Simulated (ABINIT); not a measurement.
# Run report: C, geometry relaxation (part 3 of 3)

C (P6₃/mmc, 4 atoms in the cell); Kohn-Sham DFT of a periodic cell, PBE, JTH PAW PBE v2.0, no spin polarisation (ABINIT 10.8.3); cutoff 517.02 eV, 12×12×7 k-mesh, fermi-dirac of 0.05 eV. The structure derives from an entry of the Crystallography Open Database.

Geometry of the input (Å; fractional positions):
```
2.5221  0.0000  0.0000
-1.2611  2.1842  0.0000
0.0000  0.0000  4.1186
C  0.6667  0.3333  0.9375
C  0.3333  0.6667  0.4375
C  0.6667  0.3333  0.5625
C  0.3333  0.6667  0.0625
```

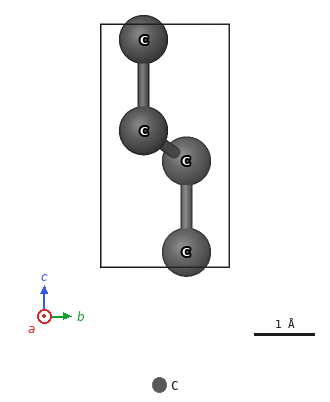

**Figure 1.** The structure as given in the input (ball-and-stick view of the cell of the calculation, along the a axis). An atom can appear more than once, as a periodic image.

Launch command:
```bash
abinit run.abi > log 2>&1
```

**Summary**

```csv
quantity,value
outcome,converged
space group (tolerance 0.01 Å),P6₃/mmc (194)
electrons treated,16
free energy,−624.9346 eV
Fermi energy,12.227 eV
gap on the k-point mesh,3.35 eV
pressure,0.00 GPa
final volume,22.80 Å³
largest force (length of the vector) at the end,0.003 eV/Å
final cell,"a = 2.510 Å, b = 2.510 Å, c = 4.178 Å, α = 90.00°, β = 90.00°, γ = 120.00°"
hardware,"1 thread of Intel Xeon (Sapphire Rapids), 192 GiB of memory available, shared host"
```
